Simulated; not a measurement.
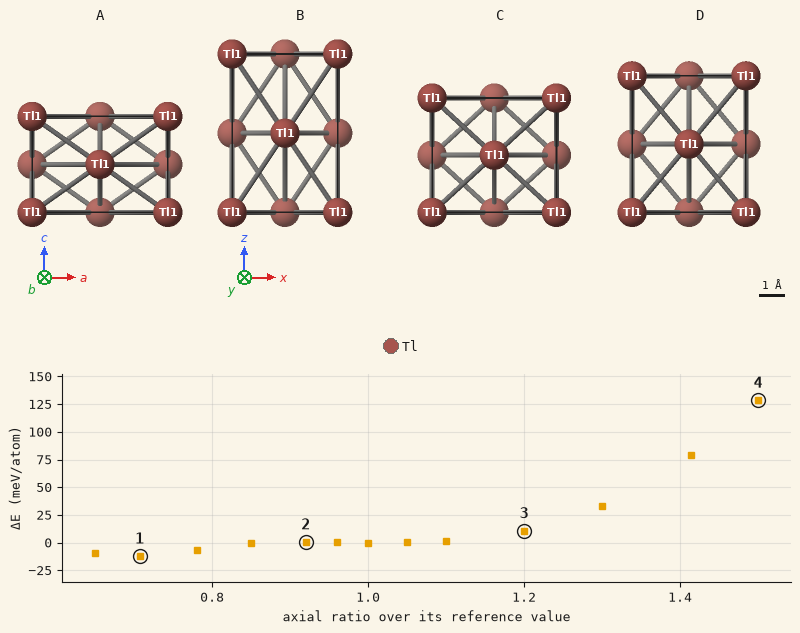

Energy scan for a crystal of Tl (Fm-3m), in which the ratio of the cell's length along z to its lengths across, counted as 1 for the reference, is changed at fixed volume (a tetragonal or Bain path), with the atoms kept at their fractional coordinates. x, y and z are the Cartesian axes of the input. The frames are shuffled; the numbered points of the plot belong to them. The picture is a ball-and-stick view of the conventional cell (4 times the calculation's cell), seen along the b axis. Lengths and directions refer to the drawn axes.

All numbers below come from DFT PBE+D3(BJ), scalar-relativistic, plane waves, PAW. (plane-wave cutoff 420 eV; k-point mesh 18 × 18 × 18; occupations gaussian; smearing width 0.15 eV; no spin polarisation). Energies (free energies at the smearing named) are counted from the cell as listed in its source, which wasn't relaxed.

Match the frames to the points.

Point 1 is frame A (the relative ratio 0.707, −12.1 meV/atom); 2 is frame C (the relative ratio 0.92, 0.8 meV/atom); 3 is frame D (the relative ratio 1.20, 10.8 meV/atom); 4 is frame B (the relative ratio 1.50, 128.6 meV/atom). The lowest computed point lies at the relative ratio 0.707 (−12.1 meV/atom). The end points stand at −9.0 meV/atom (0.65) and 128.6 meV/atom (1.50). The unrelaxed reference is under a pressure of −0.7 GPa. The distortion takes the space group from Fm-3m to I4/mmm, except for Im-3m at 0.707. At the relative ratio 1.50 the cell of the drawing goes a 4.933 → 4.309 Å, b 4.933 → 4.309 Å, c 4.933 → 6.464 Å.

Timing: 13 of the runs behind this (PBE+D3(BJ) single point) took 1.6 to 4.3 s of wall time each (median 3.9 s), on one thread (processor not recorded). The program was a development build.
